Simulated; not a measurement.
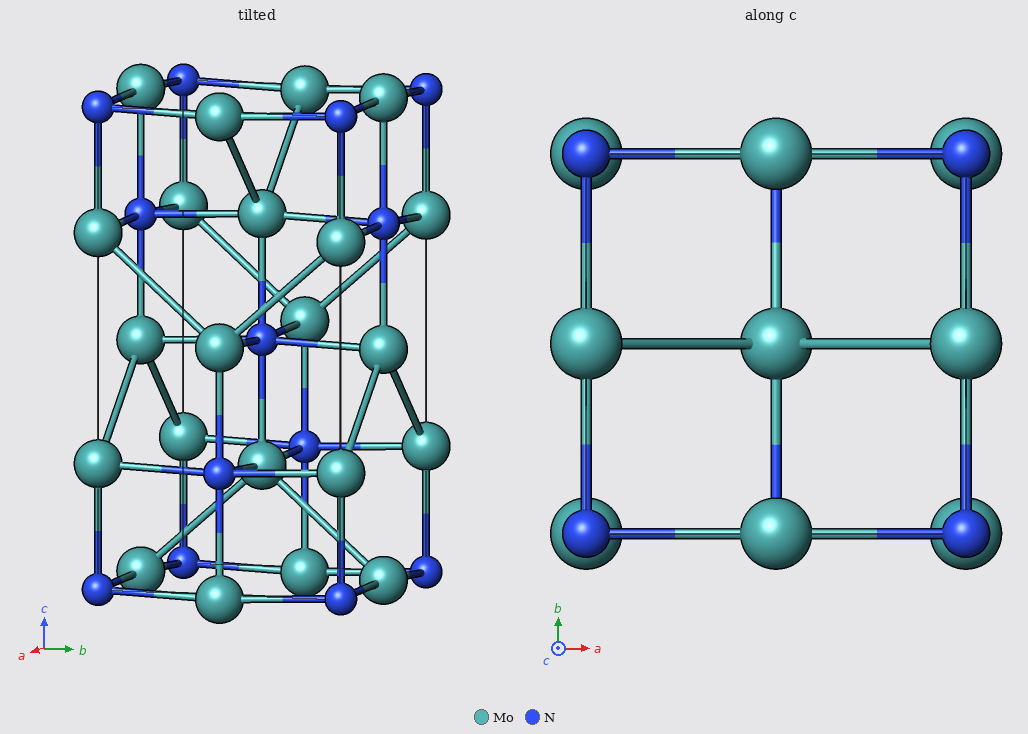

Ball-and-stick representation of a periodic structure, projected slightly off an axis and along the c axis. One conventional unit cell is framed, with atoms on its boundary repeated.

The box has a = 4.25 Å, b = 4.25 Å, c = 8.03 Å, α = 90.00°, β = 90.00°, γ = 90.00°.

A stick is drawn for Mo–Mo up to 2.83 Å, Mo–N up to 2.64 Å (cut-off distances).

Question: Which compound is drawn?

Answer: Mo₂N. The cell holds 8 Mo, 4 N, counting shared atoms by their share.

Question: Identify the Bravais lattice.

Answer: Body-centred tetragonal.

Question: Identify the space group.

Answer: I4_1/amd (No. 141), with Mo on 8e and N on 4a.

Its origin is a structure as deposited in the Crystallography Open Database. Earlier steps of the study may have refined or changed the cell and positions. It went into a calculation with the program.

At this level of theory the cell isn't at rest (stretched, at -14 GPa), so its distances can differ from those at equilibrium, the more so the softer the solid.

Timing: the LDA single point behind this (6 atoms in its input) took 1.9 min of wall time on one thread (processor not recorded). Command: `dft run input.yaml --threads 1 --pin off --max-ram 2560MiB --backend cpu --events-out ev --progress --plain --runs-dir out`. The program was a development build.
